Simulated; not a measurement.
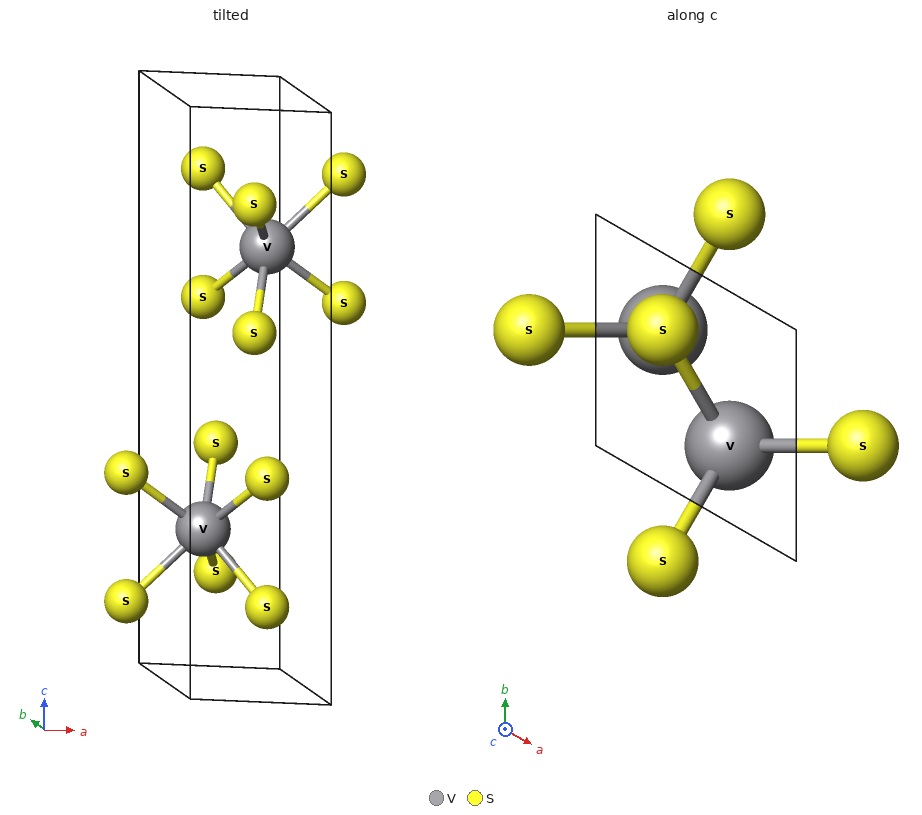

Drawn in the ball-and-stick manner and seen slightly off an axis and along the c axis. The wireframe shows the conventional unit cell. A few atoms beyond the faces are included. Cell: a = 3.18 Å, b = 3.18 Å, c = 13.72 Å, α = 90.00°, β = 90.00°, γ = 120.00°.

The structure comes from a structure listed in the Materials Project. Earlier steps of the study may have refined or changed the cell and positions. A calculation with the program used it as input.

Q: What can be read from this drawing?

A: The solid is VS2. Its lattice is primitive hexagonal, its space group P6_3/mmc (No. 194). Structure type: 2H molybdenite (MoS₂) type. The cell comprises 2 formula units: 2 V, 4 S. The V atoms are each bonded to six S in a trigonal prismatic arrangement at about 2.4 Å. S bonds to three V in a trigonal pyramidal arrangement at about 2.4 Å. Not all metal-metal contacts are counted. The bonds build VS2 layers parallel to (001).

Method used: DFT PBE, scalar-relativistic, plane waves, PAW. It ran with a plane-wave cutoff of 420 eV, a 12×12×4 grid in reciprocal space, Gaussian smearing of 0.1 eV, collinear spins.

Q: Which atoms carry magnetic moments in this run, and how do they order?

A: The state reached is ferromagnetic. Sizes: V 0.8 μB; net moment 1.8 μB in the run's cell of 6 atoms.

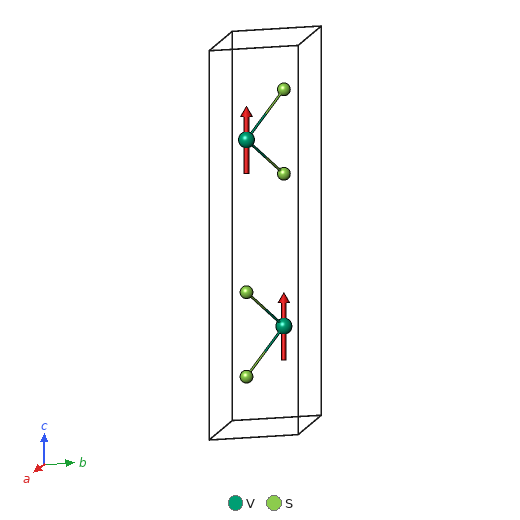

Site moments above 0.25 μB as arrows, small induced ones on non-metal atoms left out (red along the largest or up, blue against, purple across). The run's cell of 6 atoms is drawn.

Q: What does the calculation say: metal or gapped?

A: A metal: bands cross the Fermi level.

Q: State the Bader charges by element.

A: V +1.43 e; S -0.71 e.

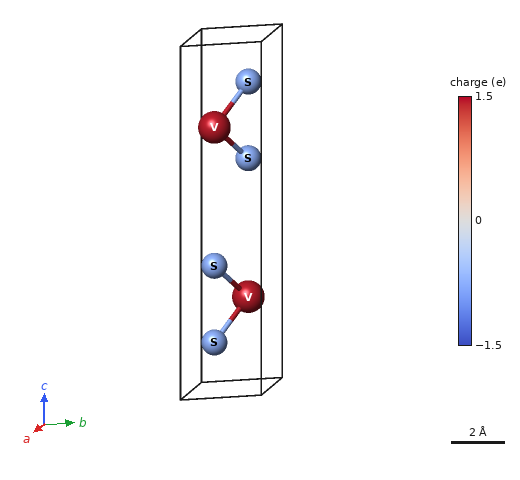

The atoms coloured by those charges. The run's cell of 6 atoms is drawn.

Q: Do the forces and the stress vanish for this geometry?

A: Yes. All forces vanish to within 0.01 eV/Å. The pressure is 0.0 GPa, close to zero.

Run time: a run of the calculation behind this (6 atoms in its input, 3 SCF iterations) took 1.7 min (wall time) on one thread of Intel Xeon Platinum 8488C (Sapphire Rapids), with a peak memory of 0.79 GiB. Command: `dft run input.yaml --threads 1 --pin off --max-ram 2560MiB --backend cpu --events-out ev --progress --plain --runs-dir out`. The host was shared, so the time is rough. The program was a development build.
